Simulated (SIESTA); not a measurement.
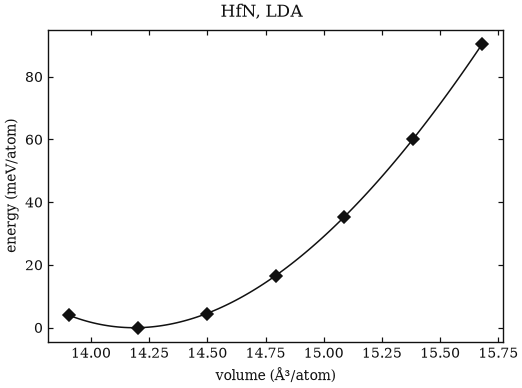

Plotted: energy against volume for HfN, space group F-43m (No. 216).

The given structure:
```
CELL_PARAMETERS angstrom
0.00000 2.45482 2.45482
2.45482 0.00000 2.45482
2.45482 2.45482 0.00000
ATOMIC_POSITIONS crystal
Hf 0.00000 0.00000 0.00000
N 0.25000 0.25000 0.25000
```

Calculation (SIESTA 5.4.2): DFT in numerical atomic orbitals with pseudopotentials, no spin polarisation; energies at scaled volumes of the given cell, shape and fractions fixed, counted from the fit's minimum, third-order Birch-Murnaghan fit. Level: LDA.

k mesh 9×9×9; occupations Fermi–Dirac; smearing width 0.05 eV; potentials PseudoDojo 0.4 standard, converted to PSML, two zetas on semicore shells; program settings basis DZP, mesh cutoff 800 Ry.

This calculation gives: equilibrium volume 14.19 Å³/atom and bulk modulus 221 GPa.

Now the level changes from LDA to PBEsol. What happens?

The equilibrium volume rises from 14.19 to 14.55 Å³/atom (+2.5 %) and the bulk modulus falls from 221 to 206 GPa (−6.8 %).

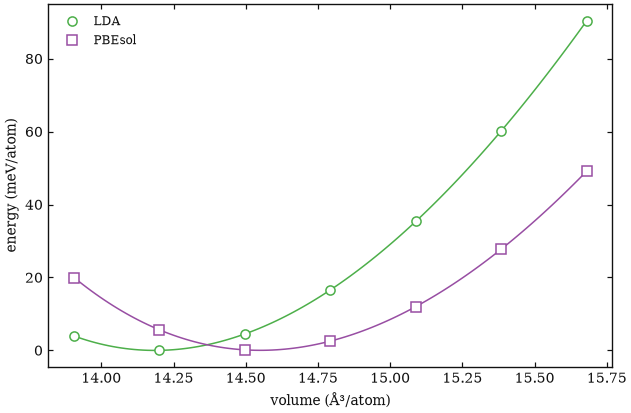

The two results together.

For both, limits of the calculation: mulliken charges mean little with such far-reaching orbitals; short basis over semicore shells.

V0 and the bulk modulus come from third-order Birch–Murnaghan fits.

Wall time of the runs with 2 atoms in the input: LDA single point (7 runs), 37 to 39 s each; PBEsol single point (7 runs), 38 to 40 s each; LDA equation of state, 4.4 min; PBEsol equation of state, 4.5 min. They ran on one thread of Intel Xeon 6975P-C (Granite Rapids). This isn't a like-for-like benchmark. The hosts were shared with other jobs, which can slow a run.
